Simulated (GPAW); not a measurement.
# Al (P6_3/mmc) in GPAW: a series of runs, part 2 of 2

GPAW 26.7.0.

**3. Relaxation of cell and atoms, PBEsol+D3**

File run.py:

```python
from ase import Atoms
from ase.calculators.mixing import SumCalculator
from ase.filters import FrechetCellFilter
from ase.io import write
from ase.optimize import BFGS
from dftd3.ase import DFTD3
from gpaw import GPAW, PW, setup_paths

setup_paths.insert(0, '.')

atoms = Atoms(['Al', 'Al', 'Al', 'Al'],
              cell=[[2.8270770242, 0.0, 0.0],
                    [-1.4135385121, 2.4483205214, 0.0],
                    [0.0, 0.0, 9.18599307]],
              scaled_positions=[[0.6666666667, 0.3333333333, 0.75],
                                [0.0, 0.0, 0.5],
                                [0.3333333333, 0.6666666667, 0.25],
                                [0.0, 0.0, 0.0]],
              pbc=True)

calc = GPAW(mode=PW(600),
            xc='PBEsol',
            kpts={'size': (9, 9, 3), 'gamma': True},
            occupations={'name': 'fermi-dirac', 'width': 0.05},
            nbands=16,
            convergence={'density': 1e-05, 'forces': 0.0001},
            maxiter=150,
            txt='gpaw.txt')
atoms.calc = SumCalculator([calc, DFTD3(method='pbesol', damping='d3zero')])
opt = BFGS(FrechetCellFilter(atoms), trajectory='relax.traj', logfile='-')
done = opt.run(fmax=0.02, steps=60)
calc.write('gs.gpw')
write('result.traj', atoms)
print('Converged:', done)
print('Cell:', atoms.cell.cellpar().round(4))
print('Volume:', round(atoms.get_volume(), 4))
print(atoms.get_scaled_positions().round(5))
```

Potentials or basis: PAW data sets generated in the run's folder for this functional, pw.

On the command line:

```
> gpaw-setup -f PBEsol Al
> OMP_NUM_THREADS=1 python run.py
```

gpaw.txt:

```text
__  _  _
 | _ |_)|_||  |
 |__||  | ||/\| - 26.7.0

Input parameters:
  mode=PW(ecut=600.0),
  convergence={'density': 1e-05, 'forces': 0.0001},
  kpts=MonkhorstPack(size=(9, 9, 3), gamma=True),
  maxiter=150,
  nbands=16,
  occupations=Occupations(name='fermi-dirac', width=0.05),
  xc=XC(name='PBEsol')

Diagonalizing LCAO Hamiltonian
Converting LCAO to pw mode

           Al

       Al

        Al

       Al

Atoms  # Å, Bohr magnetons
|   | symbol |         x |        y |        z |    initial magnetic moments |
|---|--------|-----------|----------|----------|-----------------------------|
| 0 |     Al |  1.413539 | 0.816107 | 6.889495 | ( 0.0000,  0.0000,  0.0000) |
| 1 |     Al |  0.000000 | 0.000000 | 4.592997 | ( 0.0000,  0.0000,  0.0000) |
| 2 |     Al | -0.000000 | 1.632214 | 2.296498 | ( 0.0000,  0.0000,  0.0000) |
| 3 |     Al |  0.000000 | 0.000000 | 0.000000 | ( 0.0000,  0.0000,  0.0000) |

Unit cell  # Å
| periodic |         x |        y |        z |  lengths |     angles |
|----------|-----------|----------|----------|----------|------------|
|      yes |  2.827077 | 0.000000 | 0.000000 | 2.827077 |  90.000000 |
|      yes | -1.413539 | 2.448321 | 0.000000 | 2.827077 |  90.000000 |
|      yes |  0.000000 | 0.000000 | 9.185993 | 9.185993 | 120.000000 |

Number of symmetries: 12
Symmetry operations  # r_c * U_cc + t_c -> r_c
|    | kind |            matrix            |
|----|------|------------------------------|
|  0 |  σ   |  1, 1, 0,  0,-1, 0,  0, 0, 1 |
|  1 |  S6  |  1, 1, 0, -1, 0, 0,  0, 0,-1 |
[... 564 lines left out ...]
|iter:   7| |  -16.275978c| -7.95c| -4.16 |      |
|iter:   8| |  -16.275978c| -8.39c| -4.61 |      |
|iter:   9| |  -16.275978c| -9.24c| -5.51c|      |
|iter:  10| |  -16.275978c| -9.94c| -6.01c|-5.42c|

Converged in 10 steps
Energy contributions relative to reference atoms: (reference = -26360.510908)

Energy contributions:
  Kinetic:          21.300283
  Coulomb:         -12.239468
  Zero:             -0.032024
  External:          0.000000
  Xc:              -25.297525
  Entropy:          -0.014488
  Spinorbit:         0.000000
  ----------------------------
  Free energy:     -16.283222
  Extrapolated:    -16.275978
[... 26 lines left out ...]
Stress tensor  # eV/Ang^3
|         x |         y |         z |
|-----------|-----------|-----------|
| -0.015389 |  0.000000 |  0.000000 |
|  0.000000 | -0.015389 | -0.000000 |
| -0.000000 | -0.000000 | -0.002933 |

Forces  # eV/Ang
|       x |        y |        z |
|---------|----------|----------|
| 0.00000 | -0.00000 |  0.00000 |  # Al   0
| 0.00000 |  0.00000 |  0.00000 |  # Al   1
| 0.00000 |  0.00000 | -0.00000 |  # Al   2
| 0.00000 | -0.00000 |  0.00000 |  # Al   3

Interpolating wave functions to new cell
[... 367 lines left out ...]
SCF iterations
|iter     | |      energy | eigst |  dens |force |
|---------|-|-------------|-------|-------|------|
|iter:   1| |  -16.277634 | -4.79 |       |      |
|iter:   2| |  -16.277633 | -7.87c| -3.04 |      |
|iter:   3| |  -16.277624c| -7.29 | -3.07 |      |
|iter:   4| |  -16.277624c| -8.39c| -3.75 |      |
|iter:   5| |  -16.277624c| -9.26c| -5.18c|      |
|iter:   6| |  -16.277624c| -9.96c| -5.39c|-3.61 |
|iter:   7| |  -16.277624c|-10.40c| -5.22c|-3.79 |
|iter:   8| |  -16.277624c|-10.74c| -6.01c|-5.51c|

Converged in 8 steps
Energy contributions relative to reference atoms: (reference = -26360.510908)

Energy contributions:
  Kinetic:          21.240592
  Coulomb:         -12.176633
  Zero:             -0.032055
  External:          0.000000
  Xc:              -25.301830
  Entropy:          -0.015397
  Spinorbit:         0.000000
  ----------------------------
  Free energy:     -16.285323
  Extrapolated:    -16.277624
[... 33 lines left out ...]
Forces  # eV/Ang
|        x |        y |        z |
|----------|----------|----------|
|  0.00000 | -0.00000 |  0.00000 |  # Al   0
|  0.00000 |  0.00000 |  0.00000 |  # Al   1
| -0.00000 |  0.00000 | -0.00000 |  # Al   2
|  0.00000 |  0.00000 |  0.00000 |  # Al   3

# Writing to gs.gpw (mode='')
```

Run time: 42 s. Hardware: 1 thread of Intel Xeon Platinum 8488C (Sapphire Rapids), shared host; peak memory 0.23 GiB.

Results:

- Free energy: -16.8231 eV
- Relaxed volume: 15.92 Å³/atom
- Relaxed cell: a = 2.809 Å, b = 2.809 Å, c = 9.317 Å, α = 90.00°, β = 90.00°, γ = 120.00°
- Space group after relaxing: P6_3/mmc (No. 194)
- Energy gained by relaxing: 2.9 meV/atom
- Ionic steps: 5
- Pressure after relaxing: 0.1 GPa
- Band gap on the k mesh: none (metal or under the smearing width)
- Dispersion energy per atom: -0.134 eV

Step by step:
```
step  energy change (eV)  largest force (eV/Å)  pressure (GPa)  volume (Å³)
   1              0.0000                0.0000            0.08        63.58
   2             -0.0013                0.0000            0.08        63.59
   3             -0.0099                0.0000            0.12        63.71
   4             -0.0116                0.0000            0.08        63.67
   5             -0.0117                0.0000            0.08        63.68
```

Final structure:
```yaml
crystal:
  lattice:
    - [2.80928, 0.00000, 0.00000]
    - [-1.40464, 2.43291, 0.00000]
    - [0.00000, 0.00000, 9.31720]
  atoms:
    - { symbol: Al, position: [0.66667, 0.33333, 0.75000] }
    - { symbol: Al, position: [0.00000, 0.00000, 0.50000] }
    - { symbol: Al, position: [0.33333, 0.66667, 0.25000] }
    - { symbol: Al, position: [0.00000, 0.00000, 0.00000] }
```

Levels at points of the mesh, in eV from the Fermi level:
```tsv
k point	band 2	band 3	band 4	band 5	band 6	band 7	band 8	band 9	band 10	band 11
(0.00, 0.00, 0.00)	-9.61	-9.61	-4.75	-4.54	3.30	3.31	11.26	11.26	11.39	11.39
```

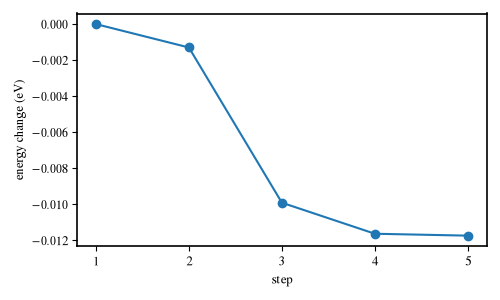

Energy along the run.

Caveat: later steps reuse the first step's grids. Zero-point motion and thermal expansion aren't in these numbers.

**4. Relaxation of cell and atoms, PBEsol+D3(BJ)**

run.py: that of step 3 with these lines changed.

```diff
@@ -28,3 +28,3 @@
             txt='gpaw.txt')
-atoms.calc = SumCalculator([calc, DFTD3(method='pbesol', damping='d3zero')])
+atoms.calc = SumCalculator([calc, DFTD3(method='pbesol', damping='d3bj')])
 opt = BFGS(FrechetCellFilter(atoms), trajectory='relax.traj', logfile='-')
```

On the command line:

```
> gpaw-setup -f PBEsol Al
> OMP_NUM_THREADS=1 python run.py
```

It took 50 s on 1 thread of Intel Xeon Platinum 8488C (Sapphire Rapids), shared host; peak memory 0.23 GiB.

It converged, with:

- Free energy: -17.6069 eV
- Relaxed volume: 15.61 Å³/atom
- Relaxed cell: a = 2.792 Å, b = 2.792 Å, c = 9.250 Å, α = 90.00°, β = 90.00°, γ = 120.00°
- Space group after relaxing: P6_3/mmc (No. 194)
- Energy gained by relaxing: 4.1 meV/atom
- Ionic steps: 6
- Pressure after relaxing: 0.1 GPa
- Band gap on the k mesh: none (metal or under the smearing width)
- Dispersion energy per atom: -0.335 eV

The path:
| step | energy change (eV) | largest force (eV/Å) | pressure (GPa) | volume (Å³) |
| --- | --- | --- | --- | --- |
| 1 | 0.0000 | 0.0000 | -1.60 | 63.58 |
| 2 | -0.0023 | 0.0000 | -1.45 | 63.47 |
| 3 | -0.0152 | 0.0000 | 0.69 | 62.04 |
| 4 | -0.0158 | 0.0000 | 0.24 | 62.32 |
| 5 | -0.0159 | 0.0000 | 0.24 | 62.33 |
| 6 | -0.0162 | 0.0000 | 0.08 | 62.46 |

Final structure:
```
Al
1.0
     2.79233    0.00000    0.00000
    -1.39617    2.41823    0.00000
     0.00000    0.00000    9.24961
Al
4
Cartesian
  1.3962 0.8061 6.9372
  0.0000 0.0000 4.6248
  0.0000 1.6122 2.3124
  0.0000 0.0000 0.0000
```

Levels at points of the mesh, in eV from the Fermi level:
```csv
k point,band 3,band 4,band 5,band 6,band 7,band 8,band 9,band 10
"(0.00, 0.00, 0.00)",-9.72,-4.82,-4.55,3.35,3.36,11.40,11.40,11.50
```

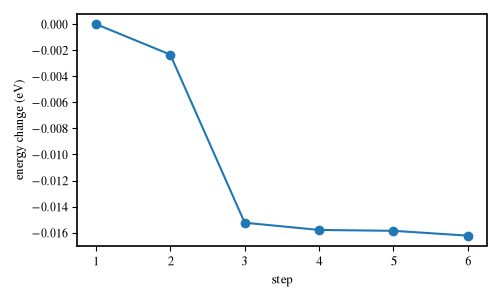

Energy along the run.

Caveat: later steps reuse the first step's grids. Zero-point motion and thermal expansion aren't in these numbers.

**5. Relaxation of cell and atoms, PBEsol+D3(BJ)+ATM**

run.py: that of step 4 with these lines changed.

```diff
@@ -28,3 +28,3 @@
             txt='gpaw.txt')
-atoms.calc = SumCalculator([calc, DFTD3(method='pbesol', damping='d3bj')])
+atoms.calc = SumCalculator([calc, DFTD3(damping='d3bj', params_tweaks=dict(method='pbesol', atm=True))])
 opt = BFGS(FrechetCellFilter(atoms), trajectory='relax.traj', logfile='-')
```

On the command line:

```
> gpaw-setup -f PBEsol Al
> OMP_NUM_THREADS=1 python run.py
```

Wall time 52 s (1 thread of Intel Xeon Platinum 8488C (Sapphire Rapids), shared host); peak memory 0.23 GiB.

It converged, with:

```
Free energy                : -17.5343 eV
Relaxed volume             : 15.66 Å³/atom
Relaxed cell               : a = 2.795 Å, b = 2.795 Å, c = 9.260 Å, α = 90.00°, β = 90.00°, γ = 120.00°
Space group after relaxing : P6_3/mmc (No. 194)
Energy gained by relaxing  : 3.5 meV/atom
Ionic steps                : 6
Pressure after relaxing    : 0.2 GPa
Band gap on the k mesh     : none (metal or under the smearing width)
Dispersion energy per atom : -0.316 eV
```

Step by step:
```csv
step,energy change (eV),largest force (eV/Å),pressure (GPa),volume (Å³)
1,0.0000,0.0000,-1.25,63.58
2,-0.0019,0.0000,-1.13,63.50
3,-0.0130,0.0000,0.71,62.29
4,-0.0137,0.0000,0.26,62.57
5,-0.0138,0.0000,0.26,62.57
6,-0.0141,0.0000,0.16,62.65
```

Final structure:
```
CELL_PARAMETERS angstrom
2.79516 0.00000 0.00000
-1.39758 2.42068 0.00000
0.00000 0.00000 9.25971
ATOMIC_POSITIONS crystal
Al 0.66667 0.33333 0.75000
Al 0.00000 0.00000 0.50000
Al 0.33333 0.66667 0.25000
Al 0.00000 0.00000 0.00000
```

Levels at points of the mesh, in eV from the Fermi level:
```
           k point  band 3  band 4  band 5  band 6  band 7  band 8  band 9  band 10
(0.00, 0.00, 0.00)   -9.70   -4.81   -4.55    3.35    3.36   11.37   11.37    11.48
```

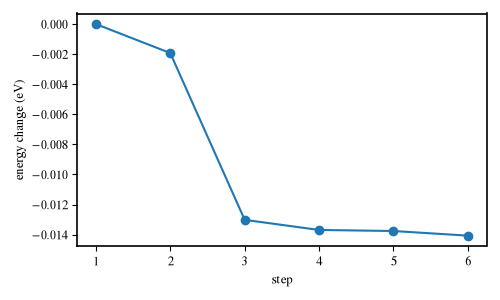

Energy along the run.

Caveat: later steps reuse the first step's grids. Zero-point motion and thermal expansion aren't in these numbers.

**6. Relaxation of cell and atoms, PBEsol+D4**

run.py: that of step 5 with these lines changed.

```diff
@@ -5,3 +5,3 @@
 from ase.optimize import BFGS
-from dftd3.ase import DFTD3
+from dftd4.ase import DFTD4
 from gpaw import GPAW, PW, setup_paths
@@ -28,3 +28,3 @@
             txt='gpaw.txt')
-atoms.calc = SumCalculator([calc, DFTD3(damping='d3bj', params_tweaks=dict(method='pbesol', atm=True))])
+atoms.calc = SumCalculator([calc, DFTD4(method='pbesol')])
 opt = BFGS(FrechetCellFilter(atoms), trajectory='relax.traj', logfile='-')
```

Potentials or basis: PAW data sets generated in the run's folder for this functional, pw.

On the command line:

```
> gpaw-setup -f PBEsol Al
> OMP_NUM_THREADS=1 python run.py
```

It took 46 s on 1 thread of Intel Xeon Platinum 8488C (Sapphire Rapids), shared host; peak memory 0.21 GiB.

It converged, with:

* Free energy: -17.1132 eV
* Relaxed volume: 15.85 Å³/atom
* Relaxed cell: a = 2.806 Å, b = 2.806 Å, c = 9.300 Å, α = 90.00°, β = 90.00°, γ = 120.00°
* Space group after relaxing: P6_3/mmc (No. 194)
* Energy gained by relaxing: 2.8 meV/atom
* Ionic steps: 5
* Pressure after relaxing: 0.2 GPa
* Band gap on the k mesh: none (metal or under the smearing width)
* Dispersion energy per atom: -0.208 eV

Step by step:
| step | energy change (eV) | largest force (eV/Å) | pressure (GPa) | volume (Å³) |
| --- | --- | --- | --- | --- |
| 1 | 0.0000 | 0.0000 | -0.20 | 63.58 |
| 2 | -0.0013 | 0.0000 | -0.18 | 63.57 |
| 3 | -0.0096 | 0.0000 | 0.37 | 63.31 |
| 4 | -0.0112 | 0.0000 | 0.15 | 63.41 |
| 5 | -0.0113 | 0.0000 | 0.16 | 63.41 |

Final structure:
```cif
data_structure
_symmetry_space_group_name_H-M 'P 1'
_symmetry_Int_Tables_number 1
_cell_length_a 2.8059
_cell_length_b 2.8059
_cell_length_c 9.3000
_cell_angle_alpha 90.000
_cell_angle_beta 90.000
_cell_angle_gamma 120.000
_cell_volume 63.41
loop_
_atom_site_label
_atom_site_type_symbol
_atom_site_fract_x
_atom_site_fract_y
_atom_site_fract_z
_atom_site_occupancy
Al1 Al 0.66667 0.33333 0.75000 1
Al2 Al 0.00000 0.00000 0.50000 1
Al3 Al 0.33333 0.66667 0.25000 1
Al4 Al 0.00000 0.00000 0.00000 1
```

Levels at points of the mesh, in eV from the Fermi level:
| k point | band 3 | band 4 | band 5 | band 6 | band 7 | band 8 | band 9 | band 10 |
| --- | --- | --- | --- | --- | --- | --- | --- | --- |
| (0.00, 0.00, 0.00) | -9.63 | -4.76 | -4.54 | 3.32 | 3.33 | 11.29 | 11.29 | 11.41 |

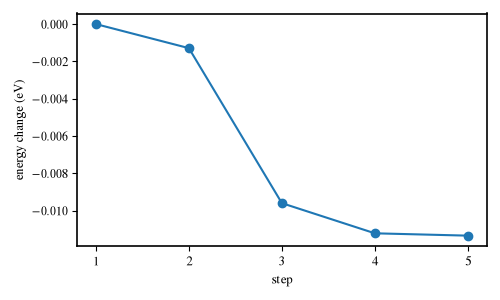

Energy along the run.

Caveat: later steps reuse the first step's grids. Zero-point motion and thermal expansion aren't in these numbers.

**7. Summary**

| level | gap on the mesh (eV) | pressure (GPa) | V0 (Å³/atom) |
| --- | --- | --- | --- |
| PBEsol | none | 0.0 | 16.25 |
| PBEsol+D3 | none | 0.1 | 15.92 |
| PBEsol+D3(BJ) | none | 0.1 | 15.61 |
| PBEsol+D3(BJ)+ATM | none | 0.2 | 15.66 |
| PBEsol+D4 | none | 0.2 | 15.85 |

Alike in all rows: task relaxation of cell and atoms; potentials or basis PAW data sets generated in the run's folder for this functional, pw; no spin polarisation; cell relaxed; k mesh 9 × 9 × 3; cutoff (eV) 600; smearing fermi-dirac 0.05 eV.

Caveats: later steps reuse the first step's grids.

Total energies depend on the potentials used, so only differences within one code and one set of settings carry meaning.
